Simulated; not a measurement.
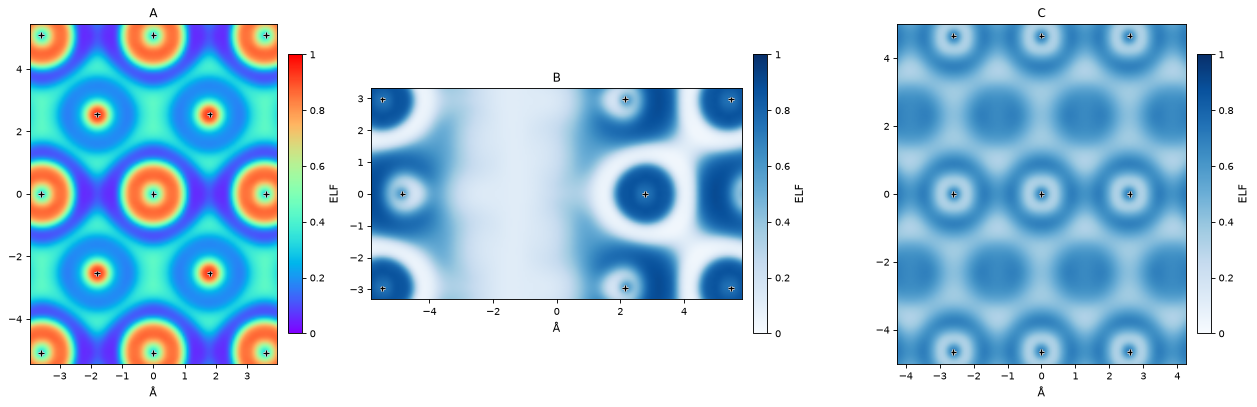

The ELF of 3 systems, each on a plane through atoms (crosses mark nuclei in the plane).

Computed with an electronic-structure code, DFT PBE, scalar-relativistic, plane waves, PAW.

System 1: YCu, the (101) plane of the conventional cell. Space group Pm-3m; a structure from a database of computed crystals, not necessarily the ambient phase; changed on purpose from its base cell (strained, and its atoms moved where the space group lets them); computed pressure about −6 GPa in this cell; computed without spin polarisation.

```
Y Cu
1.0
     3.60094    0.00000    0.00000
     0.00000    3.60094    0.00000
     0.00000    0.00000    3.60094
Y Cu
1 1
Direct
  0.00000 0.00000 0.00000
  0.50000 0.50000 0.50000
```

System 2: Si, the (010) plane of the conventional cell. Space group P6₃/mmc; a structure from a database of computed crystals, not necessarily the ambient phase; changed on purpose from its base cell (strained, and its atoms moved where the space group lets them); computed pressure about 6 GPa in this cell.

```
Si
1.0
     2.59710    0.00000    0.00000
    -1.29855    2.24915    0.00000
     0.00000    0.00000    4.66088
Si
2
Direct
  0.33333 0.66667 0.25000
  0.66667 0.33333 0.75000
```

System 3: CaSi, the (101) plane of the conventional cell. Space group Ama2; changed on purpose from its base cell (strained and moved within a subgroup); not relaxed (largest force 0.7 eV/Å).

```cif
data_structure
_symmetry_space_group_name_H-M 'P 1'
_symmetry_Int_Tables_number 1
_cell_length_a 3.8959
_cell_length_b 10.9569
_cell_length_c 4.4785
_cell_angle_alpha 90.000
_cell_angle_beta 90.000
_cell_angle_gamma 90.000
_cell_volume 191.17
loop_
_atom_site_label
_atom_site_type_symbol
_atom_site_fract_x
_atom_site_fract_y
_atom_site_fract_z
_atom_site_occupancy
Ca1 Ca 0.25000 0.87304 0.50172 1
Ca2 Ca 0.25000 0.37304 0.00172 1
Ca3 Ca 0.75000 0.12696 0.50172 1
Ca4 Ca 0.75000 0.62696 0.00172 1
Si1 Si 0.25000 0.06921 0.99828 1
Si2 Si 0.25000 0.56921 0.49828 1
Si3 Si 0.75000 0.93079 0.99828 1
Si4 Si 0.75000 0.43079 0.49828 1
```

Q: Which map belongs to which system?

A: Panel A is system 1, YCu: the plane holds Y and Cu. Y–Cu (3.12 Å): the ELF is about 0.20 at the midpoint: no shared electron pair shows on this line. Panel B is system 3, CaSi: the plane holds Ca and Si. Ca–Si (3.02 Å): the ELF peaks at about 0.80 in the valence shell of Si, 1.0 Å from its nucleus, and is about 0.35 at the midpoint. Panel C is system 2, Si: the plane holds Si. Si–Si (2.60 Å): the ELF peaks at about 0.70 between the atoms.

Run times: 3 timed runs behind this (PBE single point; inputs of 2 to 4 atoms) took 9.2 to 96 s of wall time each, on one thread (processor not recorded). Launch command: `dft run input.yaml --threads 1 --pin off --max-ram 1331MiB --backend cpu --events-out ev --progress --plain --runs-dir out`. The program was a development build.
